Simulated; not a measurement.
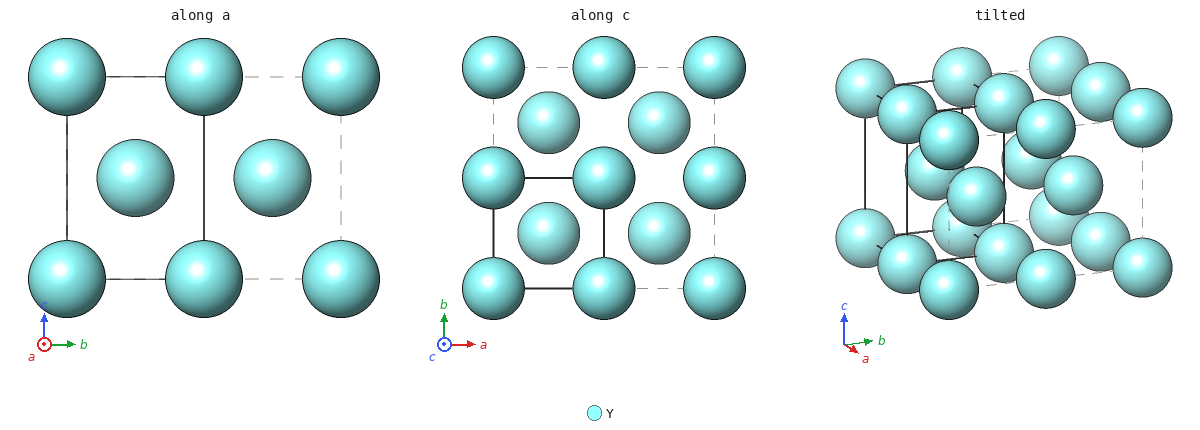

Structure drawing (spheres-only), viewed along the a axis, along the c axis and slightly off an axis. The conventional unit cell (solid box) is repeated to 2×2×1 cells. Cell: a = 3.233 Å, b = 3.233 Å, c = 4.771 Å, α = 90.00°, β = 90.00°, γ = 90.00°.

The element is yttrium. The atoms follow space group I4/mmm (No. 139); the Bravais lattice is body-centred tetragonal. The cell holds two atoms. About every Y there are twelve Y in a cuboctahedral arrangement at about 3.2 to 3.3 Å.

The model was built from a structure as deposited in the Crystallography Open Database. The cell was then strained or its atoms displaced on purpose. The program was used for an electronic-structure calculation on it.

At this level of theory the run's own cell isn't at rest (compressed, at 17 GPa), so its distances can differ from those at equilibrium, the more so the softer the solid.

The r2SCAN single point behind this needed 21 s on one thread of Arm Neoverse N1, with a peak memory of 0.43 GiB. Command: `dft run input.yaml --threads 1 --pin off --max-ram 2560MiB --backend cpu --events-out ev --progress --plain --runs-dir out`. The host was shared, and the program was a development build.
